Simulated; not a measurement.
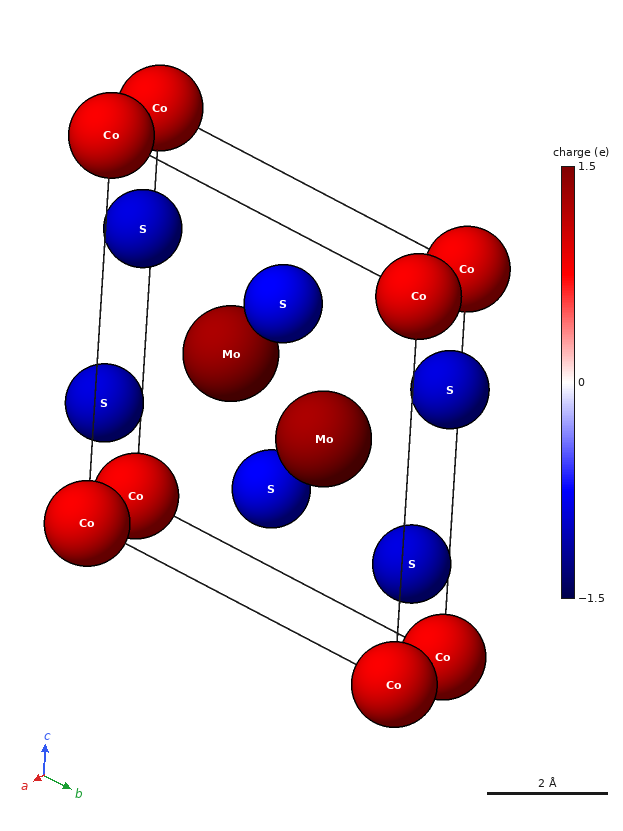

A spheres-only rendering, viewed slightly off an axis. The frame is the cell (the run's own, in a reduced setting); atoms at its boundary are shown with their periodic copies. The atoms of this CoMo2S4 cell are coloured by their Bader charge.

Level of theory and settings: DFT, PAW plane waves, r2SCAN, wavefunction cutoff 500 eV, k-points about 0.33 Å⁻¹ apart, Fermi-Dirac smearing of 0.1 eV, collinear spins. The state is ferromagnetic.

Give the charges by element.

Most positive: Mo; most negative: S. Charges: about Co +0.8 e; Mo +1.3 e; S -0.9 to -0.8 e.

About the cell: it is a structure as deposited in the Crystallography Open Database, scaled to 98.8 % of the listed volume, and it is unrelaxed. A calculation with the program used it as input.

The run behind this (7 atoms in its input) took 1.9 min of wall time on one thread (processor not recorded). The program was a development build.
